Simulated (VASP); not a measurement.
System: HfO2, space group Pca2_1, 12 atoms in the cell.

```xyz
12
Lattice="5.2195 0.0000 0.0000 0.0000 5.0048 0.0000 0.0000 0.0000 5.0327" Properties=species:S:1:pos:R:3 pbc="T T T"
Hf    5.0472    3.6661    3.7314
Hf    2.7820    3.6661    1.2151
Hf    2.4375    1.3387    3.7314
Hf    0.1723    1.3387    1.2151
O     3.2994    4.6477    4.4251
O     4.5298    4.6477    1.9087
O     1.2211    2.7020    2.4776
O     1.3886    2.7020    4.9939
O     3.9984    2.3028    4.9939
O     3.8308    2.3028    2.4776
O     0.6896    0.3571    4.4251
O     1.9201    0.3571    1.9087
```

Level of theory: LAK, VASP PAW PBE potentials, release 64 (Hf_pv, O), no spin polarisation, no spin-orbit coupling, 5×6×5 k mesh, 520 eV cutoff, Fermi-Dirac smearing of 0.05 eV; code VASP 6.6.1.

What does the calculation give for the electronic structure? The path is Γ–X–S–Y–Γ–Z–U–R–T–Z|Y–T|U–X|S–R.

The material is gapped. The gap along this path is 5.23 eV and indirect, from the valence-band top at Γ to the conduction-band bottom between X and S; the smallest direct gap is 5.35 eV, between U and X. Points of the k mesh off the path narrow it to 5.15 eV. At X the lowest conduction band lies only 0.01 eV higher. The top valence level at Γ is a single band, not degenerate (spin aside). The next level lies only 0.11 eV lower. The top valence band spans 0.9 eV and the lowest conduction band 0.7 eV. The direct gaps are 5.63 eV at S, 6.63 eV at T and 5.66 eV at Y.

The PAW data sets were made with another functional. Spin-orbit coupling is left out, which matters for Hf. The cell is at 6 GPa in this functional. The usual form of HfO2 is monoclinic. In reduced coordinates of the cell that was run, X is (0, 0.5, 0), S is (0, 0.5, 0.5), Y is (0, 0, 0.5), Z is (0.5, 0, 0), U is (0.5, 0.5, 0), R is (0.5, 0.5, 0.5) and T is (0.5, 0, 0.5).

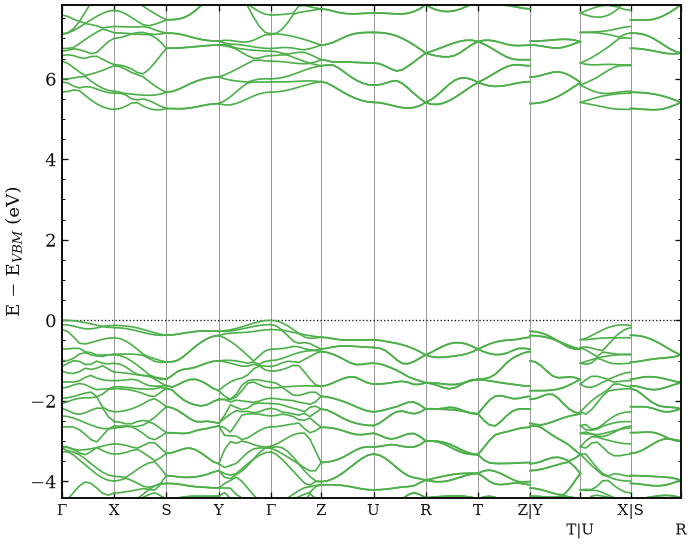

Band structure. Energies are counted from the top of the valence band.

Run time: the LAK band structure behind this (12 atoms in its input) took 28 min on one MPI rank of Intel Xeon Platinum 8488C (Sapphire Rapids). Command: `mpirun -np 1 vasp_std > vasp.out`. The host was shared, so the time is rough.
